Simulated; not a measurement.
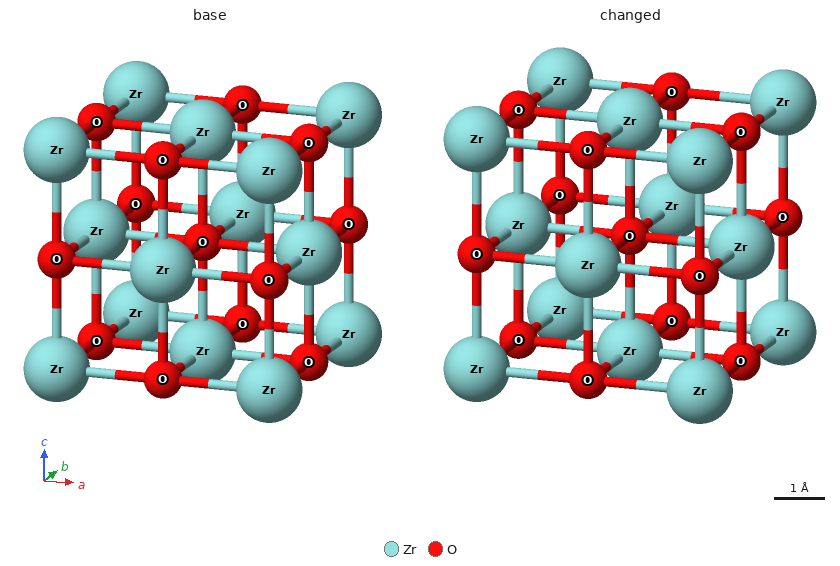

Left: a symmetric starting cell of ZrO. Right: the same structure after one change, at the same scale. Style: ball-and-stick. Shown: the conventional cell (4 times the calculation's cell), slightly off an axis. Lengths and directions refer to the drawn axes.

Theory: DFT PBEsol, scalar-relativistic, plane waves, PAW. Set-up: plane-wave cutoff 420 eV; k-point mesh 16 × 16 × 16; occupations gaussian; smearing width 0.1 eV; no spin polarisation.

> What was changed?

All lengths are scaled by +4.9 % (volume +15.5 %), the atoms keeping their fractional coordinates. No relaxation follows. The starting cell wasn't computed here and needn't be at equilibrium, so the pressure needn't be due to the change alone.

> And its effect?

The pressure is −27.6 GPa (not all of it need come from the change, since the unchanged cell can be under pressure at this level too). All forces vanish by symmetry. Some distances before and after: O–Zr 2.310 → 2.424 Å. The space group stays Fm-3m (No. 225).

Time and hardware: the PBEsol single point behind this (2 atoms in its input) needed 13 s of wall time on one thread (processor not recorded). The command was `dft run input.yaml --threads 1 --pin off --max-ram 1331MiB --backend cpu --events-out ev --progress --plain --runs-dir out`. The program was a development build.
